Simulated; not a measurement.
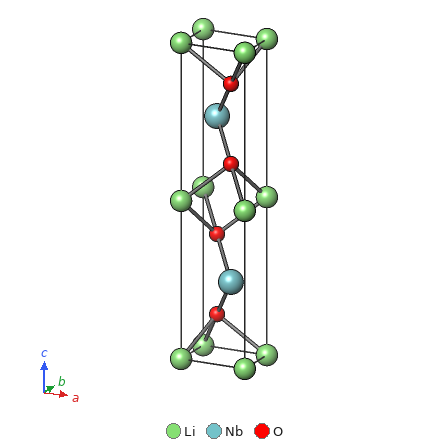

System: LiNbO₂, space group P6_3/mmc (No. 194). The picture shows the conventional cell.

Starting cell:
```
Li Nb O
1.0
     2.90335    0.00000    0.00000
    -1.45168    2.51438    0.00000
     0.00000    0.00000   10.43531
Li Nb O
2 2 4
Direct
  0.00000 0.00000 0.00000
  0.00000 0.00000 0.50000
  0.33333 0.66667 0.75000
  0.66667 0.33333 0.25000
  0.33333 0.66667 0.12318
  0.66667 0.33333 0.62318
  0.33333 0.66667 0.37682
  0.66667 0.33333 0.87682
```

Method: third-order Birch-Murnaghan fit to density functional energies at scaled volumes of the given relaxed cell, shape and atoms relaxed at each volume (as far as symmetry leaves them free); energies count from the fitted minimum; plane waves with PAW datasets, Γ-centred k mesh. Level: r2SCAN, no spin polarisation.

- wave cutoff: 500 eV
- k mesh: 12×12×4
- occupations: Gaussian
- smearing width: 0.02 eV

Predict the energy above the minimum, pressure and gap on the k mesh against volume. The volume takes the values 8.380, 8.665, 8.951, 9.237, 9.522, 9.808, 10.094, 10.475 Å³/atom.

A third-order Birch–Murnaghan fit gives V0 = 9.52 Å³/atom, B0 = 158 GPa and B′ = 4.6. The energy above the minimum is 85.6 meV/atom at volume 8.380 Å³/atom and 39.4 meV/atom at 10.475 Å³/atom; the lowest computed point is at volume 9.522 Å³/atom (0.0 meV/atom). The pressure falls from 27.05 GPa at volume 8.380 Å³/atom to −12.14 GPa at 10.475 Å³/atom, and changes sign near 9.52 Å³/atom. The gap on the k mesh stays open and runs from 1.963 eV at volume 8.380 Å³/atom to 1.767 eV at 10.475 Å³/atom.

```json
{"volume (Å³/atom)": "8.380", "energy above the minimum (meV/atom)": "85.6", "pressure (GPa)": "27.05", "gap on the k mesh (eV)": "1.963"}
{"volume (Å³/atom)": "8.665", "energy above the minimum (meV/atom)": "45.2", "pressure (GPa)": "18.46", "gap on the k mesh (eV)": "1.929"}
{"volume (Å³/atom)": "8.951", "energy above the minimum (meV/atom)": "18.9", "pressure (GPa)": "11.24", "gap on the k mesh (eV)": "1.899"}
{"volume (Å³/atom)": "9.237", "energy above the minimum (meV/atom)": "4.5", "pressure (GPa)": "5.14", "gap on the k mesh (eV)": "1.870"}
{"volume (Å³/atom)": "9.522", "energy above the minimum (meV/atom)": "0.0", "pressure (GPa)": "-0.02", "gap on the k mesh (eV)": "1.844"}
{"volume (Å³/atom)": "9.808", "energy above the minimum (meV/atom)": "4.0", "pressure (GPa)": "-4.37", "gap on the k mesh (eV)": "1.819"}
{"volume (Å³/atom)": "10.094", "energy above the minimum (meV/atom)": "15.2", "pressure (GPa)": "-8.07", "gap on the k mesh (eV)": "1.796"}
{"volume (Å³/atom)": "10.475", "energy above the minimum (meV/atom)": "39.4", "pressure (GPa)": "-12.14", "gap on the k mesh (eV)": "1.767"}
```

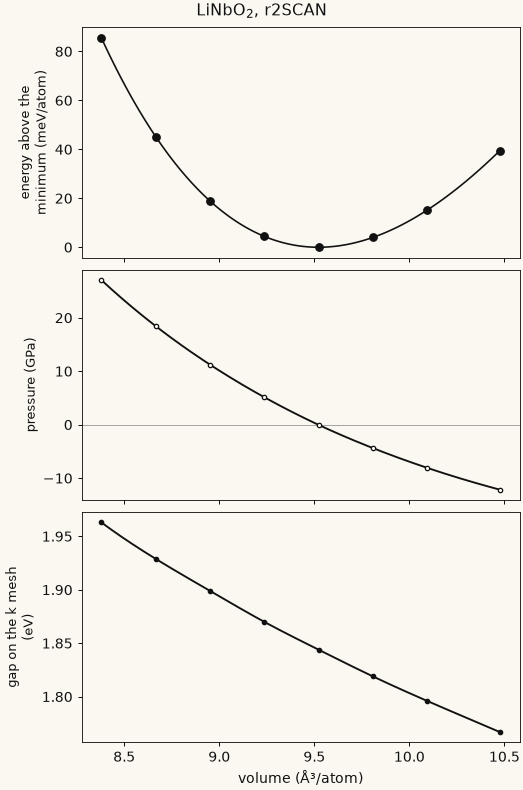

Wall times with 8 atoms in the input, where recorded: r2SCAN cell relaxation, 12 s on 2 threads of AMD EPYC 9R45 (Zen 5); r2SCAN fixed-volume relaxation (7 runs), 37 to 43 s each on 2 threads of Arm Neoverse V2. Launch command: `dft run input.yaml --threads 2 --pin off --max-ram 5120MiB --backend cpu --events-out ev --progress --plain --runs-dir out`. This isn't a like-for-like benchmark. The hosts were shared, and the program was a development build.
